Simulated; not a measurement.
Sn: several calculations on one system

Part 1: Relaxation

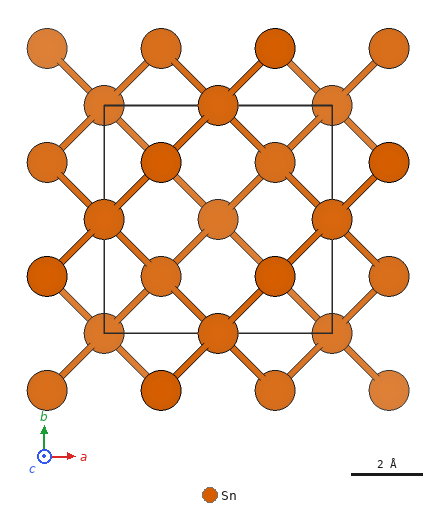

Solid Sn (set up in Fd-3m), before the relaxation. The picture is a ball-and-stick view of the conventional cell (4 times the calculation's cell), seen along the c axis. Lengths and directions refer to the drawn axes.

The calculation used DFT PBEsol, scalar-relativistic, plane waves, PAW.

Input file:
```yaml
crystal:
  lattice:
    - [0.0, 3.2456, 3.2456]
    - [3.2456, 0.0, 3.2456]
    - [3.2456, 3.2456, 0.0]
  atoms:
    - { symbol: Sn, position: [0.5, 0.5, 0.5] }
    - { symbol: Sn, position: [0.75, 0.75, 0.75] }
basis:
  ecutwfc: 420
kpoints:
  mp_grid: { grid: [12, 12, 12] }
hamiltonian:
  xc: pbesol
scf:
  occupations: { method: gaussian, width: 0.1 }
output:
  forces: true
  stress: true
  eigenvalues: true
  write_density: true
  write_potential: true
  elf: true
  volumetric_format: npy
relax:
  adjacent_minimum: "off"
  f_tol: 0.005
  max_steps: 80
  cell: { stress_tol: 0.05 }
```

Launched with:
```bash
dft run input.yaml --threads 1 --pin off --max-ram 2560MiB --backend cpu --events-out ev --progress --plain --runs-dir out
```

Q: What does the optimiser find from here?

A: The atoms keep their places relative to the cell (all moves are under 0.005 Å). Cell: a = b = c 6.491 → 6.542 Å (+0.8 %). Volume +2.3 %. Some distances before and after: Sn1–Sn2 2.811 → 2.833 Å. The space group stays Fd-3m (No. 227). The energy falls by 2.4 meV per atom in 2 accepted moves (3 points after the start). All forces vanish by symmetry, so only the cell relaxes. The pressure goes from 0.99 to −0.02 GPa. At 1 point the geometry stayed and the basis and grid were re-selected for the new cell (energy shift of 0.1 meV per atom at most each time).

History of the run:

| step | E − E(0), meV/atom | pressure, GPa | volume, Å³/atom | note |
| --- | --- | --- | --- | --- |
| 0 | 0.00 | 0.99 | 34.189 |  |
| 1 | -1.49 | -0.49 | 35.406 |  |
| 2 | -2.23 | -0.02 | 34.991 |  |
| 3 | -2.36 | -0.02 | 34.991 | same geometry, new basis |

Part 2: Relaxation

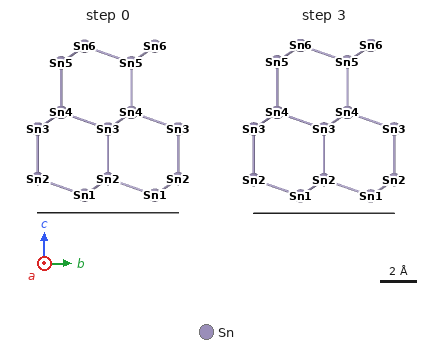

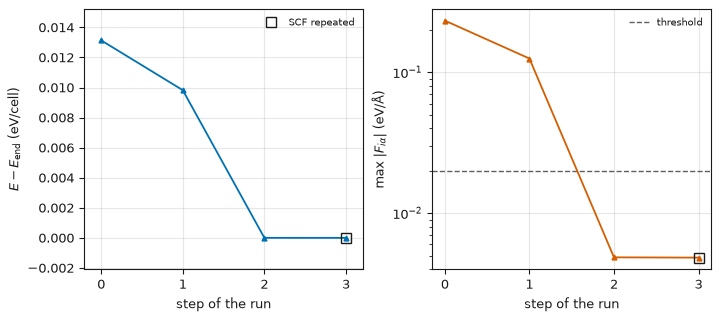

First and last geometry of a relaxation of a slab of composition Sn (cut from the Fd-3m phase), with the history of the run. The picture is a ball-and-stick view of the 2 × 2 repeat of the cell, outlined in the plane, without the vacuum, seen along the a axis.

Case: (1 1 1) slab, atoms relaxed. The slab is the (1 1 1) face of Sn.

Method: DFT PBEsol, scalar-relativistic, plane waves, PAW. Set-up: plane-wave cutoff 420 eV; k-point mesh 9 × 9 × 1; occupations gaussian; smearing width 0.1 eV; no spin polarisation; dipole correction; atoms relaxed in a fixed cell; force threshold 0.02 eV/Å; at most 60 steps.

Read the history and describe the run.

It converged. After 2 accepted moves (3 points after the start) the energy has fallen by 13.1 meV per cell of the calculation. Largest force component: 0.23 eV/Å at the start, 0.0048 eV/Å at the end. 1 step only repeated the SCF at the same geometry. The largest moves relative to the structure's centre, 0.058 Å, are those of Sn2 and Sn5. Sn2 goes along the normal (−c). The cell doesn't change. Near-neighbour distances that change, for instance: Sn2–Sn3 2.833 → 2.894 Å, Sn1–Sn2 2.833 → 2.827 Å. The run took 91 s on 1 thread of Intel(R) Xeon(R) Platinum 8375C CPU @ 2.90GHz (Ice Lake), with other jobs on the host, peak memory 0.68 GiB.

Part 3: A change

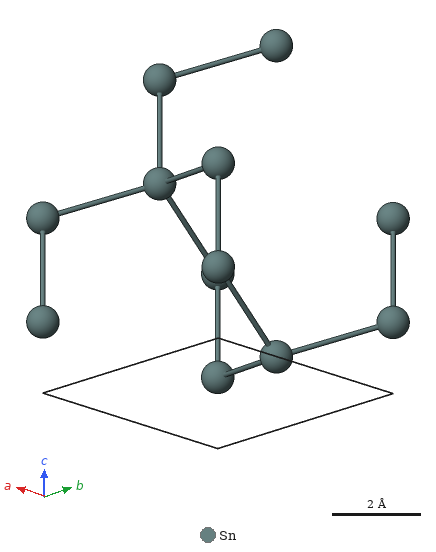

The starting point is a (1 1 1) slab of Sn as cut from the relaxed bulk. Style: ball-and-stick. Shown: the cell of the calculation, outlined in the plane, without the vacuum, from a free direction.

Theory: DFT PBEsol, scalar-relativistic, plane waves, PAW. (plane-wave cutoff 420 eV; occupations gaussian; smearing width 0.1 eV; no spin polarisation) The k-mesh is chosen for each cell (9×9×9, 9×9×1).

Now this is done to it. The atoms of the slab are relaxed at the bulk's in-plane cell.

Input
```yaml
crystal:
  lattice:
    - [4.6255804276, 0.0, 0.0]
    - [-2.3127902138, 4.0058701575, 0.0]
    - [0.0, 0.0, 23.4977338588]
  atoms:
    - { symbol: Sn, position: [0.3333333333, 0.6666666667, 0.3191797152] }
    - { symbol: Sn, position: [0.0, 0.0, 0.3593620007] }
    - { symbol: Sn, position: [0.0, 0.0, 0.4799088572] }
    - { symbol: Sn, position: [0.6666666667, 0.3333333333, 0.5200911428] }
    - { symbol: Sn, position: [0.6666666667, 0.3333333333, 0.6406379993] }
    - { symbol: Sn, position: [0.3333333333, 0.6666666667, 0.6808202848] }
basis:
  ecutwfc: 420
kpoints:
  mp_grid: { grid: [9, 9, 1] }
hamiltonian:
  xc: pbesol
scf:
  occupations: { method: gaussian, width: 0.1 }
output:
  forces: true
  eigenvalues: true
  write_density: true
  write_potential: true
  elf: true
  volumetric_format: npy
relax:
  adjacent_minimum: "off"
  f_tol: 0.02
  max_steps: 60
efield:
  axis: 3
  dipole_correction: true
  ramp_width: 0.04
```

Command:
```bash
dft run input.yaml --threads 1 --pin off --max-ram 2560MiB --backend cpu --events-out ev --progress --plain --runs-dir out
```

> What does the calculation give for the changed structure?

The surface energy (mean of the two faces) falls from 0.72 to 0.71 J/m². The top spacing, between the Sn and Sn planes, goes from 0.94 to 0.93 Å (−1.7 %), the bottom one (Sn to Sn) from 0.94 to 0.93 Å (−1.7 %). The cell stays as it was. The largest moves relative to the structure's centre, 0.058 Å, are those of Sn2 and Sn5. Sn2 goes along the normal (−c). Near-neighbour distances before and after: Sn–Sn 2.833 → 2.827 to 2.894 Å.
